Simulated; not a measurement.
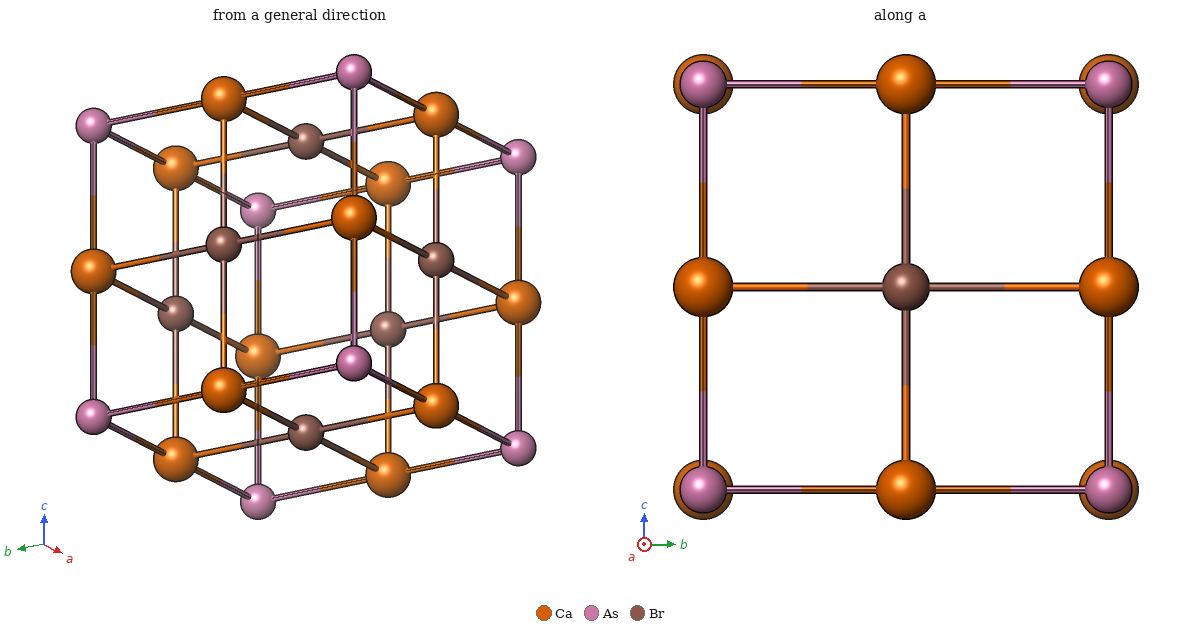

The crystal in a ball-and-stick representation, seen from a general direction and along the a axis. The conventional unit cell is outlined; an atom on or near a face, edge or corner is repeated at each equivalent position.

The cell is given by a = 5.919 Å, b = 5.919 Å, c = 5.919 Å, α = 90.00°, β = 90.00°, γ = 90.00°.

Connected in the drawing: As–Ca up to 3.73 Å, Br–Ca up to 3.73 Å (cut-off distances).

Question: What ratio of elements does the structure have?

Answer: Ca3AsBr3. The cell holds 3 Ca, 1 As, 3 Br, counting shared atoms by their share.

Question: Give the space group.

Answer: Pm-3m (No. 221), with Ca on 3d, As on 1a and Br on 3c.

Question: Describe the coordination of Br.

Answer: Four Ca in a square planar arrangement at about 3.0 Å.

Question: In how many dimensions do the bonds extend?

Answer: The bonds build a three-dimensional framework.

Starting structure: a structure listed in the Materials Project. A relaxation with the program, DFT r2SCAN, scalar-relativistic, plane waves, PAW gave the geometry drawn.

The r2SCAN cell relaxation behind this (7 atoms in its input) took 93 s on one thread of Arm Neoverse V1, with a peak memory of 0.88 GiB. Command: `dft run input.yaml --threads 1 --pin off --max-ram 2560MiB --backend cpu --events-out ev --progress --plain --runs-dir out`. The host was shared, and the program was a development build.
